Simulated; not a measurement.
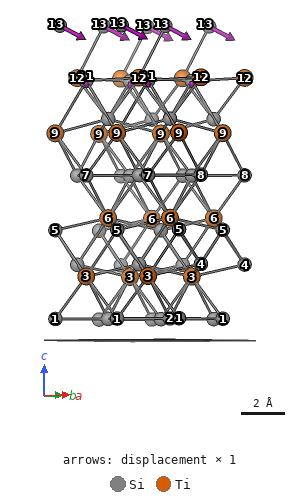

This is a constrained relaxation of a slab of composition Ti₄Si₉ (cut from the Cmcm phase). The starting structure is drawn; purple arrows show the displacements, at their true length.

The picture is a ball-and-stick view of the 2 × 2 repeat of the cell, outlined in the plane, without the vacuum, seen from a free direction.

Case: Si put at a bridge Si-Ti site. The slab is the (0 1 0) face of TiSi2 with Si on it. 6 atoms are held fixed.

Level of theory: DFT PBEsol, scalar-relativistic, plane waves, PAW. (plane-wave cutoff 420 eV; k-point mesh 8 × 8 × 1; occupations gaussian; smearing width 0.1 eV; no spin polarisation; dipole correction; atoms relaxed in a fixed cell; force threshold 0.03 eV/Å; at most 70 steps)

Question: Describe the change and its energy.

Answer: Over 8 geometry steps the energy falls by 1.044 eV per cell of the calculation. The largest force component goes from 1.5 to 0.01 eV/Å. A Si atom moves most: 1.42 Å at 62° to the normal (−c side). Largest moves by element: Si 1.42 Å, Ti 0.26 Å. The cell doesn't change. Among the contacts that change: Si–Ti 4.464 → 2.915 Å, Si–Ti 3.707 → 2.912 Å, Si–Ti 3.688 → 2.919 Å, Si–Si 2.856 → 2.282 Å. New bonds form, among them: Si–Ti (3.69 → 2.92 Å), Si–Ti (3.71 → 2.91 Å), Si–Ti (4.46 → 2.92 Å). Cost: 11 min on 1 thread of Intel(R) Xeon(R) Platinum 8375C CPU @ 2.90GHz (Ice Lake), with other jobs on the host, peak memory 0.89 GiB.

Limits of the set-up: the periodic images lie only 3.5 Å apart, so the values are limited by the cell's size.
